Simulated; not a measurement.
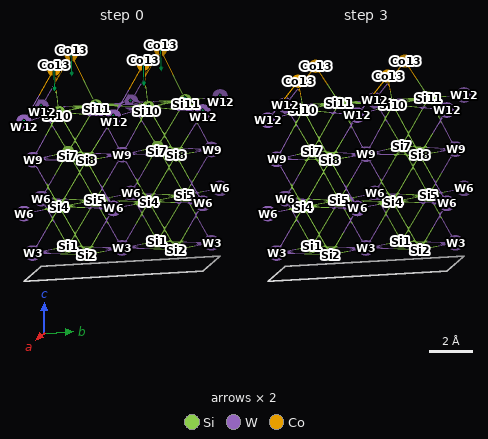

The structure of a slab of composition CoSi8W4 (cut from the I4/mmm phase) before (left) and after (right) a constrained relaxation, at one scale. The green arrows give the displacements, 2 times their true length.

Style: ball-and-stick. Shown: the 1 × 2 repeat of the cell, outlined in the plane, without the vacuum, slightly off an axis.

Case: Co put at a hollow Si-Si-W site. The slab is the (1 1 0) face of Si2W with Co on it. 6 atoms are held fixed.

All numbers below come from an electronic-structure code, DFT PBEsol, scalar-relativistic, plane waves, PAW. (plane-wave cutoff 420 eV; k-point mesh 7 × 7 × 1; occupations gaussian; smearing width 0.1 eV; collinear spin; dipole correction; atoms relaxed in a fixed cell; force threshold 0.03 eV/Å; at most 70 steps)

Question: What changed between the two?

Answer: The run was cut off at its time limit before the relaxation converged, so the last structure is only a point on the way. The atom that moves furthest is Co13 (0.58 Å along the normal (−c)). Largest moves by element: Co 0.58 Å, Si 0.13 Å, W 0.10 Å. The cell doesn't change. Among the contacts that change: Si11–Co13 2.769 → 2.217 Å, Si10–Co13 2.752 → 2.205 Å, W12–Co13 2.891 → 2.367 Å, W9–Si11 2.657 → 2.759 Å. Among the angles between lasting bonds that change: Si10–Co13–Si11 57.5° → 74.2°, Si11–Co13–W12 55.8° → 70.1°. The energy falls by 1.578 eV per cell of the calculation in 3 geometry steps. The largest force component left free by the constraints goes from 2.7 to 1 eV/Å. The program noted that the starting moments weren't kept. Cost: 28 min on 1 thread of Arm Neoverse V2 (shared host), peak memory 1.4 GiB.

Limits of the set-up: the periodic images lie only 4.5 Å apart, so the values are limited by the cell's size.
